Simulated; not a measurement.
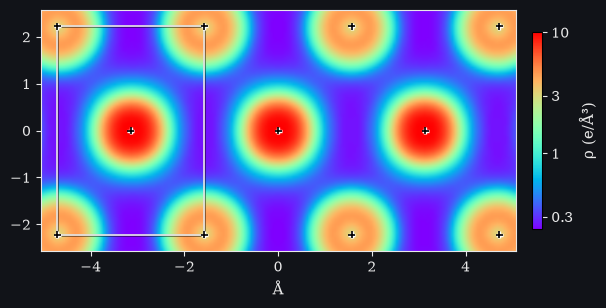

The valence charge density (pseudo) on a plane through atoms (crosses mark nuclei in the plane).

Theory: Kohn-Sham DFT of a periodic cell, LDA, built-in PAW.

Candidates:
A. Pt, a = 2.78 Å, b = 2.78 Å, c = 4.82 Å, α = 90.00°, β = 90.00°, γ = 120.00°. Space group P6₃/mmc; a structure from a database of computed crystals, not necessarily the ambient phase; computed pressure about −20 GPa in this cell.
B. TaRu, a = 3.14 Å, b = 3.14 Å, c = 3.14 Å, α = 90.00°, β = 90.00°, γ = 90.00°. Space group Pm-3m; computed pressure about −6 GPa in this cell.

Question: Which candidate gave the map?

Answer: Candidate B: TaRu on the (011) plane of the conventional cell, which holds Ta and Ru. Ta–Ru (2.72 Å): the density is about 0.37 e/Å³ at the midpoint.

Run times: of two timed runs behind this (LDA single point), the shorter took 2.3 s of wall time and the longer 5.8 s, on 1 to 2 threads of Intel Xeon at 2.3 GHz or Intel Xeon at 2.5 GHz (Skylake/Cascade Lake). Shared hosts; development build.
